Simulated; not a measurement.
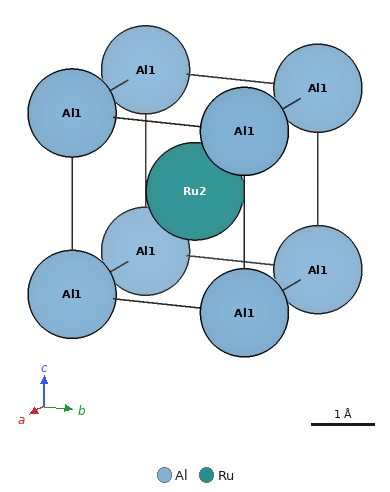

Fig. 1: The structure as given in the input (spheres-only view of the cell of the calculation, seen slightly off an axis; atoms are numbered from 1 in the order of the input). An atom can appear more than once, as a periodic image.

# From AlRu to TiAl

System: AlRu (Pm-3m, 2 atoms in the cell).
Method of run 1: DFT PBEsol, scalar-relativistic, plane waves, PAW, no spin polarisation.
System of run 2: TiAl (2 atoms in the cell).

On run 1: The structure derives from a Materials Project entry. On run 2: The structure was made by swapping elements on the sites of another compound; it need not be a known phase. It belongs to a series of runs on one base structure; here: Ru -> Ti on all its sites. Text and figures count atoms from 1; the logs count them from 0 in places.

### The input, run 1
```yaml
crystal:
  lattice:
    - [2.98249544, 0.0, 0.0]
    - [0.0, 2.98249544, 0.0]
    - [0.0, 0.0, 2.98249544]
  atoms:
    - { symbol: Al, position: [0.0, 0.0, 0.0] }
    - { symbol: Ru, position: [0.5, 0.5, 0.5] }
basis:
  ecutwfc: 420
kpoints:
  mp_grid: { grid: [6, 6, 6] }
hamiltonian:
  xc: pbesol
scf:
  occupations: { method: gaussian, width: 0.1 }
output:
  forces: true
  stress: true
  eigenvalues: true
```

Launched with:
```bash
dft run input.yaml --threads 2 --pin off --max-ram 5120MiB --backend cpu --events-out ev --progress --plain --runs-dir out
```

Hardware: 2 threads of AMD EPYC (Zen 3), 32 GiB of memory available, shared host.

### Output, shortened to warnings, some set-up lines, iterations and results (run 1)
```
Basis set: ecut = 420 eV, 485 PW (Γ), exchange–correlation on 40×40×40 points (8 copies of the dense FFT grid, shifted against one another)
Symmetry: 48 space group operations
k-points: 20 of 216
Initial density: superposition of atomic densities (neutral atoms: chi_scale 0, normalization atom), corrected by the library's trained network
[...]
SCF iter   1: F=—  HF=-6342.319873 eV  |F-HF|=—  |Δ(HF+E_count)|=         —  Δρ=1.46e-2  dr2=3.36e-2  ethr=1.77e-3  ⟨swp⟩=5.0  Hψ=1497  notcnv=0
SCF iter   2: F=—  HF=-6342.314087 eV  |F-HF|=—  |Δ(HF+E_count)|=   5.79e-3  Δρ=7.76e-3  dr2=1.05e-2  ethr=1.77e-4  ⟨swp⟩=1.0  Hψ=440  notcnv=0
SCF iter   3: F=—  HF=-6342.311524 eV  |F-HF|=—  |Δ(HF+E_count)|=   2.56e-3  Δρ=5.92e-4  dr2=4.52e-5  ethr=5.53e-5  ⟨swp⟩=2.4  Hψ=380  notcnv=0
SCF iter   4: F=—  HF=-6342.311444 eV  |F-HF|=—  |Δ(HF+E_count)|=   7.97e-5  Δρ=1.67e-4  dr2=6.15e-6  ethr=2.38e-7  ⟨swp⟩=2.0  Hψ=421  notcnv=0
SCF iter   5: F=-6342.311443 eV  HF=-6342.311443 eV  |F-HF|=5.78e-8  |Δ(HF+E_count)|=   1.10e-6  Δρ=2.29e-5  dr2=7.25e-8  ethr=3.24e-8  ⟨swp⟩=2.5  Hψ=393  notcnv=0
SCF iter   6: F=-6342.311443 eV  HF=-6342.311443 eV  |F-HF|=1.48e-9  |Δ(HF+E_count)|=   2.34e-8  Δρ=5.16e-6  dr2=1.98e-9  ethr=3.82e-10  ⟨swp⟩=3.5  Hψ=1083  notcnv=0
SCF 1 converged in 6 iterations: F = -6342.311443 eV  dr2 = 1.98e-9
SCF converged after 6 iterations
Free energy (F): -6342.311443 eV
Harris-Foulkes:  -6342.311443 eV  (|F-HF|=1.48e-9)
Internal energy: -6342.299254 eV  (E = F + TS)
E sigma→0 (E₀):  -6342.305349 eV
Entropy (-TS):   -0.012189 eV (-6.095 meV/atom)
Fermi energy:    16.037357 eV
--- Per-component energies (eV) ---
  E_band       = -118.909920
  E_kinetic    = 543.308090
  E_local      = -1789.855157  (includes V_loc(G=0)·N_el)
  E_nonlocal   = 356.486432
  E_hartree    = 634.601840
  E_xc         = -230.873556
  E_vxc        = -270.436598  (∫ρ·V_xc dr)
  E_paw        = -3855.325842  (= ΣΔE_a)
  E_vpaw       = -227.614541  (= ΣTr[D̂ρ^β])
  E_aug_tail   = -0.000191  (compensation charges beyond the density's cutoff)
  E_ewald      = -2000.913305
  E_core_change = 0.272435  (= ΣΔE_core)
  E_smearing   = -0.012189  (= −TS)
  E_closure    = -0.000000  (closes the sum)
  Σ components = -6342.311443   (vs F -6342.311443, Δ=0.00e0)
--- Forces (eV/Å), atoms counted from 1 ---
  atom   1  Al    -0.00000000     0.00000000     0.00000000
  atom   2  Ru     0.00000000    -0.00000000     0.00000000
  max |Σ_I F_I| component: 4.96e-29 eV/Å
--- Stress (GPa, compression-positive) ---
       -1.450563       0.000000       0.000000
        0.000000      -1.450563      -0.000000
        0.000000       0.000000      -1.450563
  P = ⅓ Tr σ = -1.4506 GPa (-14.506 kbar)
```

The input of run 2 differs as follows (lines with − go, lines with + come):
```diff
-    - [2.98249544, 0.0, 0.0]
-    - [0.0, 2.98249544, 0.0]
-    - [0.0, 0.0, 2.98249544]
+    - [3.0810149011, 0.0, 0.0]
+    - [0.0, 3.0810149011, 0.0]
+    - [0.0, 0.0, 3.0810149011]
-    - { symbol: Ru, position: [0.5, 0.5, 0.5] }
+    - { symbol: Ti, position: [0.5, 0.5, 0.5] }
```

How does run 2 compare with run 1?

The total energies belong to different systems, so their difference says nothing on which is more stable or more accurate. The pressure goes from −1.45 to 9.72 GPa. The volume per atom goes from 13.27 to 14.62 Å³. The number of SCF iterations is the same. The plane waves at Γ go from 485 to 587.

### Output, shortened to warnings, some set-up lines, iterations and results (run 2)
```
Basis set: ecut = 420 eV, 587 PW (Γ), exchange–correlation on 48×48×48 points (8 copies of the dense FFT grid, shifted against one another)
Symmetry: 48 space group operations
k-points: 20 of 216
Initial density: superposition of atomic densities (neutral atoms: chi_scale 0, normalization atom), corrected by the library's trained network
[...]
SCF iter   1: F=—  HF=-2998.934950 eV  |F-HF|=—  |Δ(HF+E_count)|=         —  Δρ=6.10e-3  dr2=1.60e-2  ethr=1.77e-3  ⟨swp⟩=5.0  Hψ=1221  notcnv=0
SCF iter   2: F=—  HF=-2998.930805 eV  |F-HF|=—  |Δ(HF+E_count)|=   4.15e-3  Δρ=2.42e-3  dr2=2.25e-3  ethr=1.07e-4  ⟨swp⟩=1.0  Hψ=400  notcnv=0
SCF iter   3: F=—  HF=-2998.930192 eV  |F-HF|=—  |Δ(HF+E_count)|=   6.14e-4  Δρ=1.78e-4  dr2=3.65e-6  ethr=1.50e-5  ⟨swp⟩=2.0  Hψ=285  notcnv=0  defer=1
SCF iter   4: F=—  HF=-2998.930190 eV  |F-HF|=—  |Δ(HF+E_count)|=   1.32e-6  Δρ=4.20e-5  dr2=2.63e-7  ethr=2.43e-8  ⟨swp⟩=2.5  Hψ=338  notcnv=0  defer=1
SCF iter   5: F=-2998.930190 eV  HF=-2998.930190 eV  |F-HF|=2.96e-10  |Δ(HF+E_count)|=   1.06e-8  Δρ=1.16e-6  dr2=3.93e-10  ethr=1.75e-9  ⟨swp⟩=2.5  Hψ=351  notcnv=0  defer=1
SCF iter   6: F=-2998.930190 eV  HF=-2998.930190 eV  |F-HF|=4.55e-13  |Δ(HF+E_count)|=  2.03e-10  Δρ=2.25e-7  dr2=4.52e-12  ethr=2.62e-12  ⟨swp⟩=1.9  Hψ=754  notcnv=0
SCF 1 converged in 6 iterations: F = -2998.930190 eV  dr2 = 4.52e-12
SCF converged after 6 iterations
Free energy (F): -2998.930190 eV
Harris-Foulkes:  -2998.930190 eV  (|F-HF|=4.55e-13)
Internal energy: -2998.919209 eV  (E = F + TS)
E sigma→0 (E₀):  -2998.924700 eV
Entropy (-TS):   -0.010981 eV (-5.491 meV/atom)
Fermi energy:    12.654059 eV
--- Per-component energies (eV) ---
  E_band       = -142.794861
  E_kinetic    = 300.480090
  E_local      = -974.060112  (includes V_loc(G=0)·N_el)
  E_nonlocal   = 21.105761
  E_hartree    = 419.329853
  E_xc         = -138.163804
  E_vxc        = -153.339787  (∫ρ·V_xc dr)
  E_paw        = -1478.407020  (= ΣΔE_a)
  E_vpaw       = -175.640673  (= ΣTr[D̂ρ^β])
  E_aug_tail   = 0.000110  (compensation charges beyond the density's cutoff)
  E_ewald      = -1149.362609
  E_core_change = 0.158523  (= ΣΔE_core)
  E_smearing   = -0.010981  (= −TS)
  E_closure    = 0.000000  (closes the sum)
  Σ components = -2998.930190   (vs F -2998.930190, Δ=0.00e0)
--- Forces (eV/Å), atoms counted from 1 ---
  atom   1  Al    -0.00000000    -0.00000000     0.00000000
  atom   2  Ti     0.00000000    -0.00000000    -0.00000000
  max |Σ_I F_I| component: 4.97e-29 eV/Å
--- Stress (GPa, compression-positive) ---
        9.719534       0.000000       0.000000
       -0.000000       9.719534       0.000000
        0.000000       0.000000       9.719534
  P = ⅓ Tr σ = 9.7195 GPa (97.195 kbar)
```

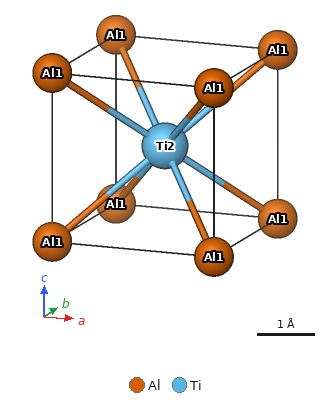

Fig. 2: The input structure of run 2 (ball-and-stick view of the cell of the calculation, seen slightly off an axis; atoms are numbered from 1 in the order of the input). An atom can appear more than once, as a periodic image.

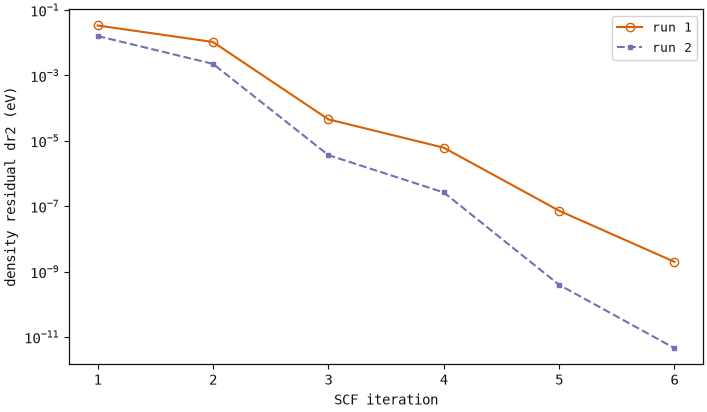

Fig. 3: Convergence of the two runs: density residual dr2 against the SCF iteration. Run 1 takes 6 iterations in all, and run 2 takes 6.

### The two runs side by side

```csv
quantity,run 1,run 2
outcome,converged,converged
free energy per atom (eV),−3171.1557,−1499.4651
"energy per atom, smearing taken to zero (eV)",−3171.1527,−1499.4623
gap on the mesh (eV),0.00,0.00
pressure (GPa),−1.45,9.72
volume per atom (Å³),13.27,14.62
largest force (eV/Å),0.000,0.000
SCF iterations,6,6
irreducible k-points,20,20
plane waves at Γ,485,587
```

For run 2: The cell is under a pressure of 9.7 GPa at this level, so it is not at its volume of zero pressure.
